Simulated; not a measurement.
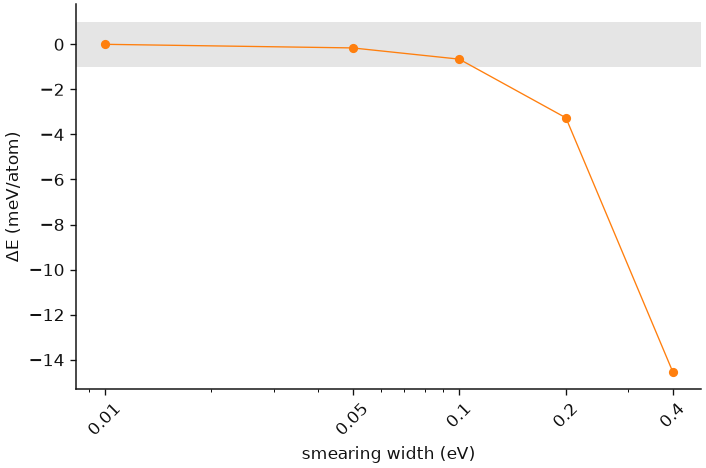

Convergence test: the smearing width is varied and all else is held.
- system: GePt3 (C2/m, 8 atoms in the cell)
- method: unnamed code, DFT PBE, scalar-relativistic, plane waves, PAW; cutoff 420 eV, 4×4×5 k-mesh, Gaussian smearing
ΔE is the free energy less its value at the smallest setting, 0.01 eV.
Dashed lines or grey bands mark the tolerance: 1 meV/atom.
The atoms sit off their equilibrium sites.

### What is enough for the free energy to 1 meV/atom?

The free energy is within 1 meV/atom of the smallest setting's value from 0.1 eV down. It is off by −15 meV/atom at 0.4 eV and −3.3 meV/atom at 0.2 eV. The free energy falls with the width because it holds the −TS term of the fractional occupations.

Time and hardware: 5 timed runs behind this (PBE single point) took 14 to 16 s of wall time each (median 15 s), on 2 threads of Intel Xeon at 2.5 GHz (Skylake/Cascade Lake). Shared hosts; development build.
